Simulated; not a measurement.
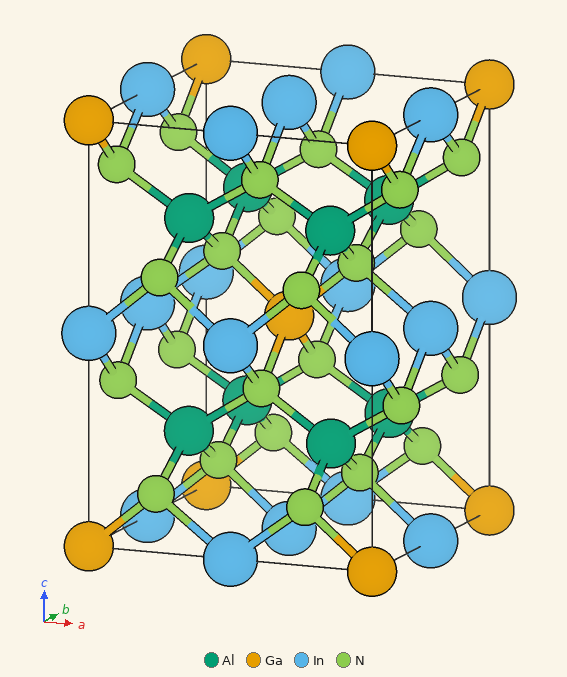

The crystal in a ball-and-stick representation, seen slightly off an axis. The conventional unit cell is drawn as a box.

The composition is Al4In3GaN8.

Question: Give the coordination environment of Ga.

Answer: Four N in a distorted tetrahedral arrangement.

Question: Describe the bonded network.

Answer: The bonds build a three-dimensional framework.

Its origin is a structure listed in the Materials Project, with elements exchanged, so it need not be a known form of the compound. The geometry was optimised with DFT r2SCAN, scalar-relativistic, plane waves, PAW.

Timing: the r2SCAN cell relaxation behind this (16 atoms in its input) needed 3.1 min of wall time on 2 threads of Intel Xeon 6975P-C (Granite Rapids), with a peak memory of 1.1 GiB. The host was shared, and the program was a development build.
